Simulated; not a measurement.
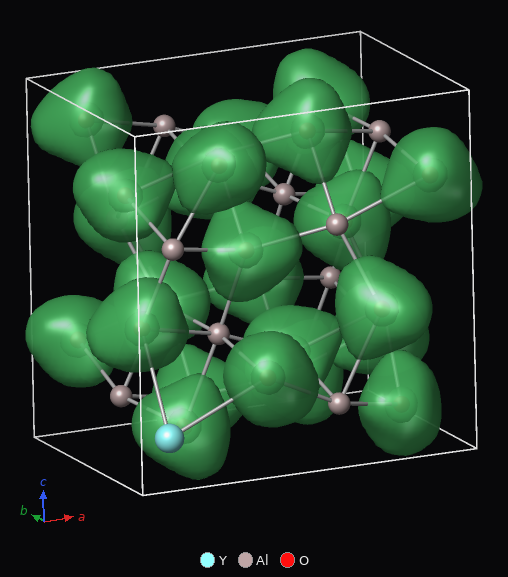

YAl₁₅O₂₄ (cell with a defect). Isosurface of the electron localisation function at 0.65 (green), seen slightly off an axis. Only the valence region is drawn (cores and ρ < 0.01 e/Å³ removed). Sticks mark near contacts.

Computed with DFT PBEsol, scalar-relativistic, plane waves, PAW.

Core electrons are frozen (PAW), and the valence fields are smoothed inside the atomic spheres.

Question: What do the ELF domains correspond to?

Answer: The surface consists of 24 regions on O in which the atom's valence shell and bonds are merged, counted in one cell of 40 atoms. Regions shared between cells count once.

Values along the shortest contacts:
Al–O (1.81 Å): the ELF peaks at about 0.85 in the valence shell of O, 0.7 Å from its nucleus, and is about 0.80 at the midpoint. Y–O (2.05 Å): the ELF peaks at about 0.85 in the valence shell of O, 0.6 Å from its nucleus, and drops to about 0.20 between the two atoms; an ionic contact with no shared pair.

Question: Metal or insulator at this level of theory?

Answer: It is gapped, with a Kohn–Sham gap of 6.8 eV on the k-point mesh, an upper bound to the gap of this method.

Run time: the PBEsol relaxation behind this (40 atoms in its input) took 14 s on 8 threads of Arm Neoverse V2, with a peak memory of 0.8 GiB. Command: `dft run input.yaml --threads 8 --pin off --max-ram 16384MiB --backend cpu --events-out ev --progress --plain --runs-dir out`. The host was shared with other jobs. The program was a development build.
